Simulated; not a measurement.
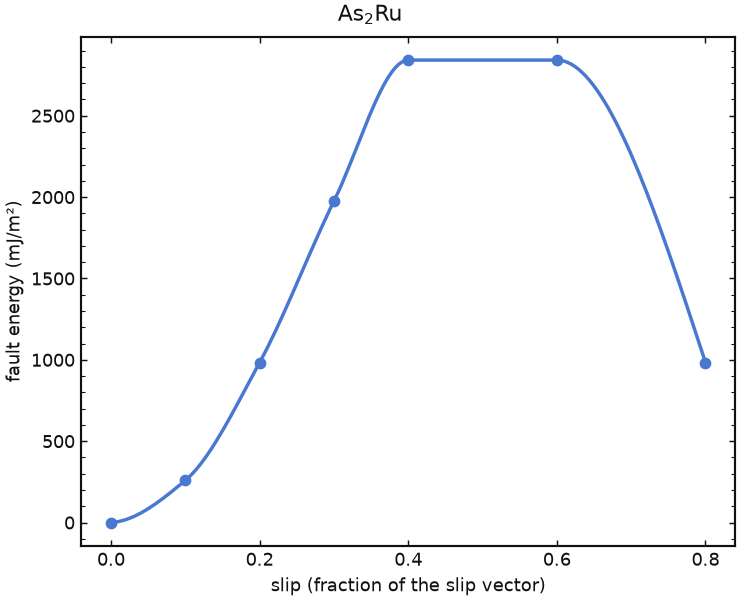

The picture above shows the fault energy against slip for As₂Ru, space group Pnnm (No. 58).

The given structure:
```
CELL_PARAMETERS angstrom
0.00000 -6.23893 0.00000
0.00000 0.00000 -3.01015
10.96584 0.00000 0.00000
ATOMIC_POSITIONS crystal
As 0.63459 0.00000 0.79273
As 0.63459 0.00000 0.29273
As 0.36541 0.00000 0.12177
As 0.36541 0.00000 0.62177
As 0.86541 0.50000 0.04273
As 0.86541 0.50000 0.54273
As 0.13459 0.50000 0.87177
As 0.13459 0.50000 0.37177
Ru 0.00000 0.00000 0.70725
Ru 0.00000 0.00000 0.20725
Ru 0.50000 0.50000 0.95725
Ru 0.50000 0.50000 0.45725
```

Computed with an electronic-structure code: rigid slide of a crystal across a plane by tilting cell vector c, one fault a cell, unrelaxed, by plane-wave density functional theory with PAW datasets, free energies less that of the undisturbed cell; scalar-relativistic. Level: PBE, no spin polarisation.

- wave cutoff: 420 eV
- k mesh: 6×11×3
- occupations: Gaussian
- smearing width: 0.05 eV
- k shift: (0, 0, 0) (mesh steps)
- start: relaxed
- height of the cut: 0 (fraction of cell vector c)
- slip vector: (0, 1) (multiples of cell vectors a and b)

The points at slip 0.6 and 0.8 follow from computed ones by symmetry.

From this curve and the settings, what does the calculation give for the shear traction and gap on the k mesh at the same points?

The shear traction goes from 0.00 GPa at slip 0.0 to −30.13 GPa at 0.8, not monotonically, with a high of 33.53 GPa at 0.3. The gap on the k mesh is zero at slip 0.4 and 0.6 and open elsewhere, at most 0.490 eV at 0.0.

```csv
slip (fraction of the slip vector),shear traction (GPa),gap on the k mesh (eV)
0.0,0.00,0.490
0.1,16.95,0.410
0.2,30.13,0.213
0.3,33.53,0.033
0.4,21.82,0.000
0.6,-21.82,0.000
0.8,-30.13,0.213
```

Keep in mind: gap closes along the scan on a mesh chosen for the insulator; odd k mesh can miss points on the zone edge.

Run times: 5 of the runs behind this (PBE single point; inputs of 12 atoms) took 39 s to 2.9 min of wall time each (median 1.7 min), on 2 threads of Arm Neoverse V2. Launch command: `dft run input.yaml --threads 2 --pin off --max-ram 5120MiB --backend cpu --events-out ev --progress --plain --runs-dir out`. The hosts were shared, and the program was a development build.
